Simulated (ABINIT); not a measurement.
# Optical-spectrum calculation of Li (part 1 of 2)

Li (P6₃/mmc, 2 atoms in the cell), computed with Kohn-Sham DFT of a periodic cell, PBEsol, PseudoDojo NC SR PBEsol v0.4.1 standard, no spin polarisation (ABINIT 10.8.3).

The structure derives from an entry of the Crystallography Open Database.

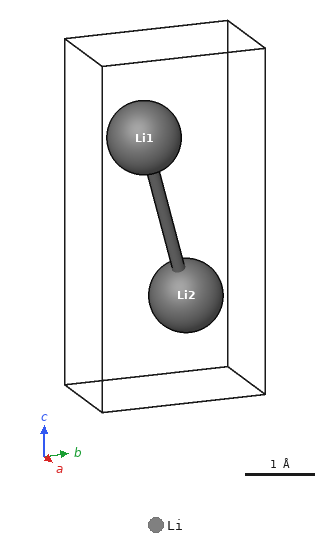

Figure 1. The structure (ball-and-stick view of the cell of the calculation, seen slightly off an axis; atoms are numbered from 1 in the order of the input). An atom can appear more than once, as a periodic image. Near neighbours in the periodic cell (some may lie outside the picture): Li has 12 Li at 3.11 to 3.12 Å.

## The input
```
ndtset 3

pp_dirpath "./"
pseudos "Li.upf"

structure "poscar:POSCAR"
natom 2

ecut 897.975746 eV

ngkpt 16 16 8
nshiftk 1
shiftk 0.0 0.0 0.5
istwfk *1

ixc -116133

occopt 6
tsmear 0.00367493

nstep 80

iomode 3
prteig 0
prtebands 0

nband1 7
tolvrs1 1.0e-12
prtden1 1
prtwf1 0
kptopt1 1

iscf2 -3
getden2 1
nband2 13
nbdbuf2 4
tolwfr2 1.0e-12
nstep2 120
prtden2 0
kptopt2 1

optdriver3 8
wfk_task3 "wfk_optics_fullbz"
getwfk3 2
nband3 9
kptopt3 1
prtevk3 1
inclvkb3 2
```

## File POSCAR
```
Li
1.0
    3.1110000000      0.0000000000      0.0000000000
   -1.5555000000      2.6942050312      0.0000000000
    0.0000000000      0.0000000000      5.0930000000
Li
2
Direct
    0.6666666667      0.3333333333      0.7500000000  Li
    0.3333333333      0.6666666667      0.2500000000  Li
```

## File optic.abi
```
&FILES
 ddkfile_1 = 'runo_DS3_1_EVK.nc',
 ddkfile_2 = 'runo_DS3_2_EVK.nc',
 ddkfile_3 = 'runo_DS3_3_EVK.nc',
 wfkfile = 'runo_DS3_WFK.nc'
/
&PARAMETERS
 broadening = 0.007350,
 domega = 0.002,
 maxomega = 0.8,
 scissor = 0.000000,
 tolerance = 0.002
/
&COMPUTATIONS
 num_lin_comp = 2,
 lin_comp = 11,33,
 num_nonlin_comp = 0
/
```

Hardware: 1 thread of Intel Xeon (Granite Rapids), 96 GiB of memory available, shared host.

Launch command:
```bash
abinit run.abi > log 2>&1
optic optic.abi > optic.log 2>&1
```

## Log
```
.Version 10.8.3 of ABINIT
 DATASET    1 : space group P6_3/m m c (#194); Bravais hP (primitive hexag.)
================================================================================
 Values of the parameters that define the memory need for DATASET  1.
     intxc =       0    ionmov =       0      iscf =       7    lmnmax =       4
     lnmax =       4     mgfft =      50  mpssoang =       2    mqgrid =    3001
     natom =       2  nloc_mem =       1    nspden =       1   nspinor =       1
    nsppol =       1      nsym =      24    n1xccc =       0    ntypat =       1
    occopt =       6   xclevel =       2
       mpw =        2631          nfft =       51200          nkpt =         120
================================================================================
================================================================================

 DATASET    2 : space group P6_3/m m c (#194); Bravais hP (primitive hexag.)
================================================================================
 Values of the parameters that define the memory need for DATASET  2.
     intxc =       0    ionmov =       0      iscf =      -3    lmnmax =       4
     lnmax =       4     mgfft =      50  mpssoang =       2    mqgrid =    3001
     natom =       2  nloc_mem =       1    nspden =       1   nspinor =       1
    nsppol =       1      nsym =      24    n1xccc =       0    ntypat =       1
    occopt =       6   xclevel =       2
       mpw =        2631          nfft =       51200          nkpt =         120
================================================================================
================================================================================

 DATASET    3 : space group P6_3/m m c (#194); Bravais hP (primitive hexag.)
================================================================================
 Values of the parameters that define the memory need for DATASET  3.
     intxc =       0    ionmov =       0      iscf =       7    lmnmax =       4
     lnmax =       4     mgfft =      50  mpssoang =       2    mqgrid =    3001
     natom =       2  nloc_mem =       1    nspden =       1   nspinor =       1
    nsppol =       1      nsym =      24    n1xccc =       0    ntypat =       1
    occopt =       6   xclevel =       2
       mpw =        2631          nfft =       51200          nkpt =         120
================================================================================
================================================================================

--------------------------------------------------------------------------------
------------- Echo of variables that govern the present computation ------------
--------------------------------------------------------------------------------
 -outvars: echo values of preprocessed input variables --------
            acell      1.0000000000E+00  1.0000000000E+00  1.0000000000E+00 Bohr
              amu      6.94100000E+00
             ecut      3.30000000E+01 Hartree
           getden1          0
           getden2          1
           getden3          0
           getwfk1          0
           getwfk2          0
           getwfk3          2
             iscf1          7
             iscf2         -3
             iscf3          7
              ixc     -116133
           jdtset        1    2    3
                       outvar_i_n : Printing only first  50 k-points.
         kptrlatt       16    0    0      0   16    0      0    0    8
          kptrlen      7.69950013E+01
            natom           2
            nband1          7
            nband2         13
            nband3          9
           nbdbuf1          0
           nbdbuf2          4
           nbdbuf3          0
           ndtset           3
            ngfft          32      32      50
             nkpt         120
            nstep1         80
            nstep2        120
            nstep3         80
             nsym          24
           ntypat           1
                       prtocc : prtvol=0, do not print more k-points.
                       prtocc : prtvol=0, do not print more k-points.
                       prtocc : prtvol=0, do not print more k-points.
           occopt           6
        optdriver1          0
        optdriver2          0
        optdriver3          8
           prtden1          1
           prtden2          0
           prtden3          1
        prtebands           0
           prteig           0
           prtevk1          0
           prtevk2          0
           prtevk3          1
            prtwf1          0
            prtwf2          1
            prtwf3          1
            rprim      5.8789379777E+00  0.0000000000E+00  0.0000000000E+00
                      -2.9394689888E+00  5.0913096360E+00  0.0000000000E+00
                       0.0000000000E+00  0.0000000000E+00  9.6243751592E+00
           shiftk      0.00000000E+00  0.00000000E+00  5.00000000E-01
          spgroup         194
           tolvrs1     1.00000000E-12
           tolvrs2     0.00000000E+00
           tolvrs3     0.00000000E+00
           tolwfr1     0.00000000E+00
           tolwfr2     1.00000000E-12
           tolwfr3     0.00000000E+00
           tsmear      3.67493000E-03 Hartree
            typat      1  1
         wfk_task1          0
         wfk_task2          0
         wfk_task3          7
                       outvars : Printing only first  50 k-points.
           xangst      1.5555000000E+00  8.9806834373E-01  3.8197500000E+00
                       2.7881350264E-17  1.7961366875E+00  1.2732500000E+00
            xcart      2.9394689888E+00  1.6971032120E+00  7.2182813694E+00
                       5.2688116020E-17  3.3942064240E+00  2.4060937898E+00
             xred      6.6666666667E-01  3.3333333333E-01  7.5000000000E-01
                       3.3333333333E-01  6.6666666667E-01  2.5000000000E-01
            znucl        3.00000

================================================================================

 chkinp: Checking input parameters for consistency, jdtset=   1.

 chkinp: Checking input parameters for consistency, jdtset=   2.

 chkinp: Checking input parameters for consistency, jdtset=   3.

================================================================================
== DATASET  1 ==================================================================

--- !DatasetInfo
iteration_state: {dtset: 1, }
dimensions: {natom: 2, nkpt: 120, mband: 7, nsppol: 1, nspinor: 1, nspden: 1, mpw: 2631, }
cutoff_energies: {ecut:  33.0, pawecutdg:  -1.0, }
electrons: {nelect:   6.00000000E+00, charge:   0.00000000E+00, occopt:   6.00000000E+00, tsmear:   3.67493000E-03, }
meta: {optdriver: 0, ionmov: 0, optcell: 0, iscf: 7, paral_kgb: 0, }
...

 Real(R)+Recip(G) space primitive vectors, cartesian coordinates (Bohr,Bohr^-1):
 R(1)=  5.8789380  0.0000000  0.0000000  G(1)=  0.1700987  0.0982066  0.0000000
 R(2)= -2.9394690  5.0913096  0.0000000  G(2)=  0.0000000  0.1964131  0.0000000
 R(3)=  0.0000000  0.0000000  9.6243752  G(3)=  0.0000000  0.0000000  0.1039028
 Unit cell volume ucvol=  2.8807192E+02 bohr^3
 Angles (23,13,12)=  9.00000000E+01  9.00000000E+01  1.20000000E+02 degrees

 getcut: wavevector=  0.0000  0.0000  0.0000  ngfft=  32  32  50
         ecut(hartree)=     33.000   => boxcut(ratio)=   2.00898

--- Pseudopotential description ------------------------------------------------
- pspini: atom type   1  psp file is ./Li.upf
   3.00000   3.00000  180301                  znucl, zion, pspdat
12 -116133 1 -1 1944                          pspcod,pspxc,lmax,lloc,mmax
     nproj     2     2

   3.13050062E+01                                ecore*ucvol(ha*bohr**3)
--------------------------------------------------------------------------------

================================================================================

--- !BeginCycle
iteration_state: {dtset: 1, }
solver: {iscf: 7, nstep: 80, nline: 4, wfoptalg: 0, }
tolerances: {tolvrs: 1.00E-12, }
...

     iter   Etot(hartree)      deltaE(h)  residm     vres2
 ETOT  1  -14.291455793006    -1.429E+01 7.923E-02 2.128E-01
 ETOT  2  -14.308423465425    -1.697E-02 1.568E-03 2.279E-01
 ETOT  3  -14.308437244781    -1.378E-05 1.536E-03 5.468E-02
 ETOT  4  -14.308440994106    -3.749E-06 2.210E-04 1.716E-04
 ETOT  5  -14.308440998557    -4.451E-09 1.585E-04 1.731E-05
 ETOT  6  -14.308440999818    -1.261E-09 4.813E-05 3.852E-07
 ETOT  7  -14.308440999847    -2.896E-11 2.995E-05 2.993E-09
 ETOT  8  -14.308440999848    -3.091E-13 2.490E-05 5.474E-11
 ETOT  9  -14.308440999848    -1.457E-13 1.893E-05 1.531E-12
 ETOT 10  -14.308440999848    -1.066E-14 2.152E-05 2.004E-15

 At SCF step   10       vres2   =  2.00E-15 < tolvrs=  1.00E-12 =>converged.

 Cartesian components of stress tensor (hartree/bohr^3)
  sigma(1 1)=  3.15687448E-05  sigma(3 2)=  0.00000000E+00
  sigma(2 2)=  3.15687447E-05  sigma(3 1)=  0.00000000E+00
  sigma(3 3)=  3.74189122E-05  sigma(2 1)=  0.00000000E+00
```
